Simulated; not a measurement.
Take the following structure.

```yaml
crystal:
  lattice:
    - [5.20304, 0.00000, 0.00000]
    - [0.00000, 5.20304, 0.00000]
    - [0.00000, 0.00000, 5.20304]
  atoms:
    - { symbol: Mg, position: [0.00000, 0.00000, 0.00000] }
    - { symbol: S, position: [0.50000, 0.00000, 0.00000] }
    - { symbol: Mg, position: [0.00000, 0.50000, 0.50000] }
    - { symbol: S, position: [0.50000, 0.50000, 0.50000] }
    - { symbol: Mg, position: [0.50000, 0.00000, 0.50000] }
    - { symbol: S, position: [0.00000, 0.00000, 0.50000] }
    - { symbol: Mg, position: [0.50000, 0.50000, 0.00000] }
    - { symbol: S, position: [0.00000, 0.50000, 0.00000] }
```

**What does this file describe?**

Formula: MgS. Its lattice is face-centred cubic, its space group Fm-3m (No. 225). The prototype is rock salt (NaCl type). One cell contains 4 Mg, 4 S, 8 atoms in all. Mg is linked to six S in an octahedral arrangement at 2.60 Å. S bonds to six Mg in an octahedral arrangement at 2.60 Å. The bonds build a three-dimensional framework.

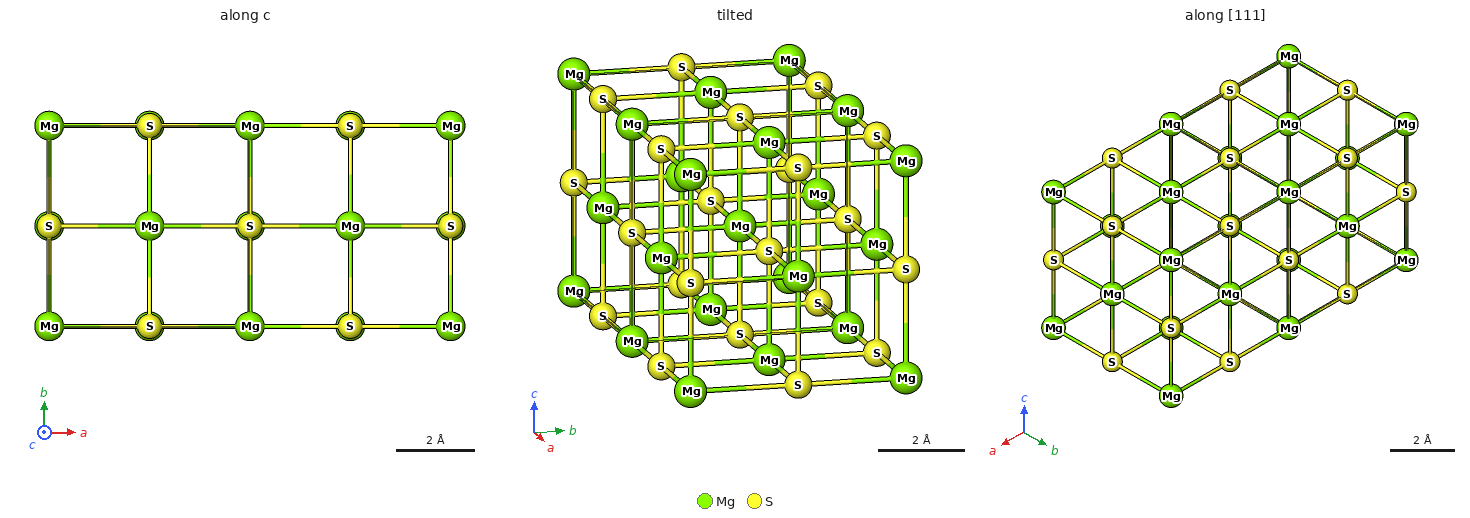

This ball-and-stick model is shown along the c axis, slightly off an axis and along [111]. Solid lines give the conventional unit cell, repeated here 2×1×1 times.

The cell started as a structure as deposited in the Crystallography Open Database. Earlier steps of the study may have refined or changed the cell and positions. A calculation with the program used it as input.

Run time: the run behind this (2 atoms in its input) needed 7.5 s of wall time on 4 threads of Arm Neoverse V2, with a peak memory of 0.51 GiB. The command was `dft run input.yaml --threads 4 --pin off --max-ram 5529MiB --backend cpu --events-out ev --progress --plain --runs-dir out`. The host was shared, and the program was a development build.
